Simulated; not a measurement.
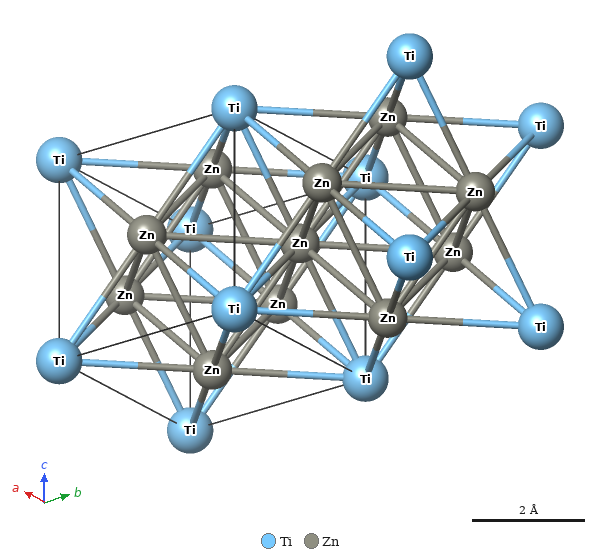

This is a symmetric starting cell of TiZn3. A ball-and-stick model of the cell of the calculation, repeated 1 × 2 × 1 with one cell outlined, seen from a free direction.

The calculation used DFT PBE, scalar-relativistic, plane waves, PAW. (plane-wave cutoff 420 eV; k-point mesh 9 × 9 × 9; occupations gaussian; smearing width 0.1 eV; no spin polarisation)

Change: The cell is strained by −2.1 % along [1 −1 1] and +0.9 % across it (volume −0.4 %), the atoms keeping their fractional coordinates. No relaxation follows. The starting cell wasn't computed here and needn't be at equilibrium, so the pressure needn't be due to the change alone.

Q: What does the calculation give for the changed structure?

A: The pressure is −0.3 GPa (not all of it need come from the change, since the unchanged cell can be under pressure at this level too). The principal stresses (compression positive) are 2.6 GPa along [1 −1 1] and −1.8 GPa across it. All forces vanish by symmetry. Some distances before and after: Ti–Zn 2.780 → 2.750 to 2.805 Å, Zn–Zn 2.780 → 2.750 to 2.805 Å. The space group (tolerance 0.01 Å) goes from Pm-3m (No. 221) to R-3m (No. 166).

The changed structure in the same view:

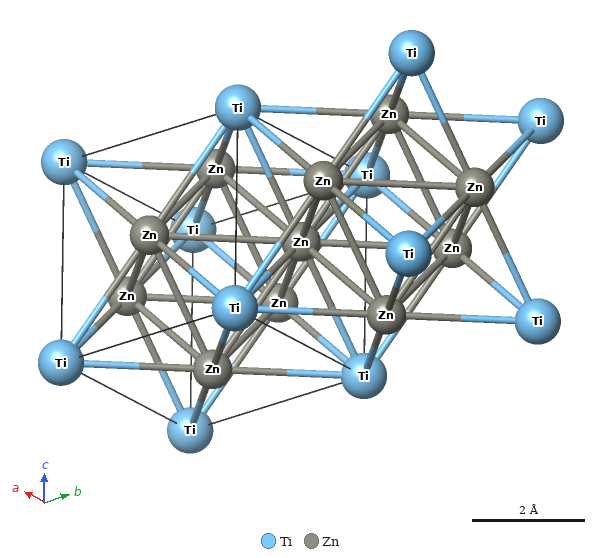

Run time: the PBE single point behind this (4 atoms in its input) needed 10 s (wall time) on one thread (processor not recorded). Command: `dft run input.yaml --threads 1 --pin off --max-ram 1331MiB --backend cpu --events-out ev --progress --plain --runs-dir out`. The program was a development build.
